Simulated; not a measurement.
Consider TaS2.

The calculation's input:

```
crystal:
  lattice:
    - [1.6799122702, 0.9698978014, 12.4671008722]
    - [-1.6799122702, 0.9698978014, 12.4671008722]
    - [0.0, -1.9397956028, 12.4671008722]
  atoms:
    - { symbol: Ta, position: [0.08311104, 0.08311104, 0.08311104] }
    - { symbol: Ta, position: [0.91710714, 0.91710714, 0.91710714] }
    - { symbol: S, position: [0.37572887, 0.37572887, 0.37572887] }
    - { symbol: S, position: [0.54250611, 0.54250611, 0.54250611] }
    - { symbol: S, position: [0.79053652, 0.79053652, 0.79053652] }
    - { symbol: S, position: [0.62501132, 0.62501132, 0.62501132] }
basis:
  ecutwfc: 420
kpoints:
  mp_grid: { grid: [12, 12, 12] }
hamiltonian:
  xc: pbe
  dispersion: d3bj
scf:
  occupations: { method: gaussian, width: 0.1 }
output:
  forces: true
  stress: true
  eigenvalues: true
  populations: true
  write_density: true
  write_potential: true
  elf: true
  volumetric_format: npy
```

Launched as:

```sh
dft run input.yaml --threads 1 --pin off --max-ram 2560MiB --backend cpu --events-out ev --progress --plain --runs-dir out
```

Below, planes, directions and counts refer to the conventional cell (a = 3.36 Å, b = 3.36 Å, c = 37.40 Å, α = 90.00°, β = 90.00°, γ = 120.00°).

Space group R3m; a cell that goes back to a database of computed crystals (as listed there, or changed since), not necessarily the ambient phase.

Level of theory: DFT PBE+D3(BJ), scalar-relativistic, plane waves, PAW.

### What can the converged valence pseudo-density and electron localisation function tell about the bonding?

Ta–S (2.47 Å): ρ is about 0.53 e/Å³ halfway; the ELF peaks at about 0.85 in the valence shell of S, 0.8 Å from its nucleus, and is about 0.40 at the midpoint.

### Does the calculation make it a metal, or give it a gap?

It has no gap at the Fermi level in this calculation; for some compounds with open d or f shells that is a failure of the functional, or of the magnetic order tried, and not a property.

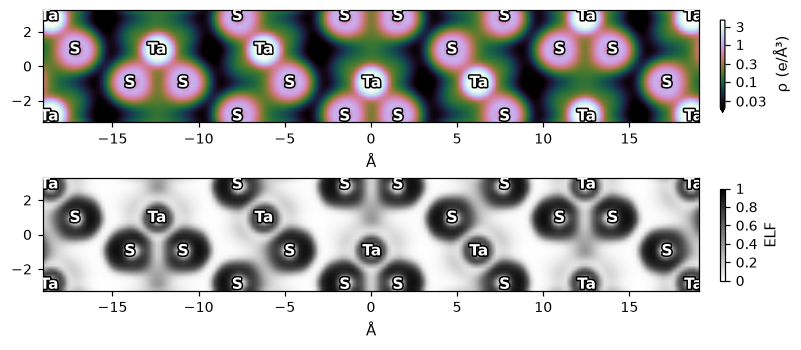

Computed valence pseudo-density and electron localisation function on the (110) plane of the conventional cell, in this order. 

In a PAW calculation such maps are meaningful between the atoms, not at the nuclei.

Cost: the PBE+D3(BJ) single point behind this (6 atoms in its input) took 1.7 min (wall time) on one thread of Arm Neoverse V1. The host was shared, so the time is rough. The program was a development build.
